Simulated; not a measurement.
AlIr

```yaml
crystal:
  lattice:
    - [2.98961, 0.00000, 0.00000]
    - [0.00000, 2.98961, 0.00000]
    - [0.00000, 0.00000, 2.98961]
  atoms:
    - { symbol: Al, position: [0.00000, 0.00000, 0.00000] }
    - { symbol: Ir, position: [0.50000, 0.50000, 0.50000] }
```

Space group Pm-3m; a cell that goes back to a database of computed crystals (as listed there, or changed since), not necessarily the ambient phase; computed without spin polarisation.

Computed with DFT, PBEsol, PAW with the program's default frozen-core files, scalar-relativistic; relaxation of cell and atoms.

> What can the converged valence pseudo-density and electron localisation function tell about the bonding?

Al–Ir (2.59 Å): ρ at the midpoint is about 0.41 e/Å³; the ELF is about 0.45 at the midpoint.

> Metal or insulator at this level of theory?

It is gapless in this calculation (a metal or semimetal).

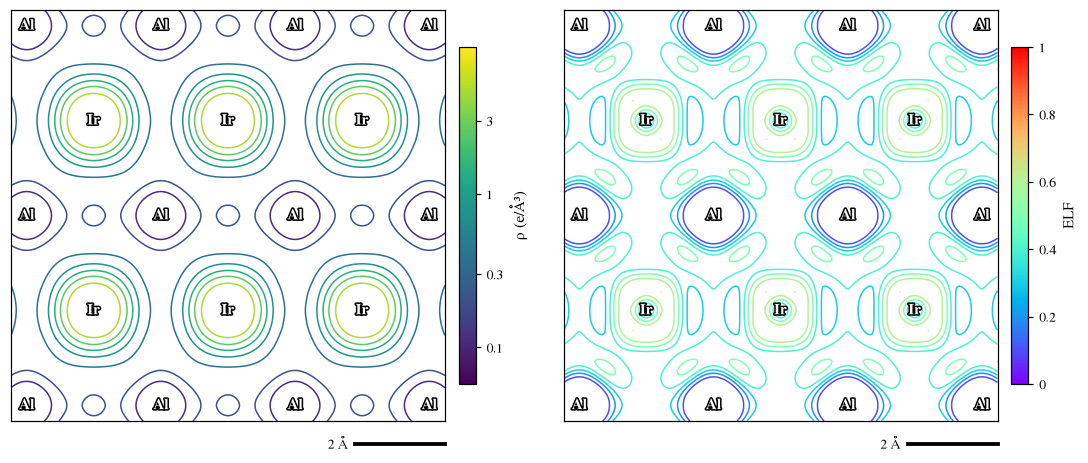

Computed valence pseudo-density and electron localisation function on the (011) plane of the conventional cell, in this order. 

Core electrons are frozen (PAW), and the valence fields are smoothed inside the atomic spheres.

Run time: the PBEsol relaxation behind this (2 atoms in its input) took 8 s on one thread of Arm Neoverse V2, with a peak memory of 0.34 GiB. Launch command: `dft run input.yaml --threads 1 --pin off --max-ram 3072MiB --backend cpu --events-out ev --progress --plain --runs-dir out`. The host was shared with other jobs. The program was a development build.
